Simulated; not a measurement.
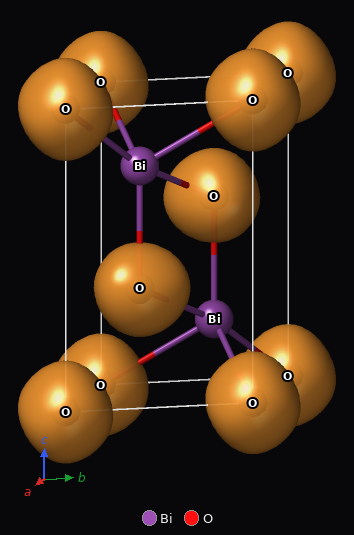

*Bi2O3. Isosurface of the electron localisation function at 0.6 (orange), seen slightly off an axis. Only the valence region is drawn (cores and ρ < 0.01 e/Å³ removed). Sticks mark near contacts.*

Space group P-3m1; a structure from a database of computed crystals, not necessarily the ambient phase; changed on purpose from its base cell (shift of Bi1 along [0 0 1], its symmetry partners moved alike: +0.092 A in the relaxed cell; c/a of the conventional cell at fixed volume 1.5357); not relaxed (largest force 1.7 eV/Å); computed pressure about −2 GPa in this cell.

These are results of DFT PBEsol, scalar-relativistic, plane waves, PAW, not measurements.

Where are the electrons localised?

The surface consists of three regions wrapped around O (the valence shell of each), counted in one cell of 5 atoms. Regions shared between cells count once. Along the contacts the grid gives the following. Bi–O (2.37 Å): the ELF is about 0.20 at the midpoint: no localised pair shows between them. Bi–O (2.59 Å): the ELF is about 0.20 at the midpoint (no shared electron pair shows on this line).

Does the calculation give a band gap?

It is gapped, with a Kohn–Sham gap of 0.97 eV on the k-point mesh (the band edges may lie off the mesh, which would make the gap smaller).

Time and hardware: the PBEsol single point behind this (5 atoms in its input) took 6.7 s on one thread of Intel Xeon 6975P-C (Granite Rapids), with a peak memory of 0.48 GiB. The command was `dft run input.yaml --threads 1 --pin off --max-ram 2048MiB --backend cpu --events-out ev --progress --plain --runs-dir out`. The host was shared with other jobs. The program was a development build.
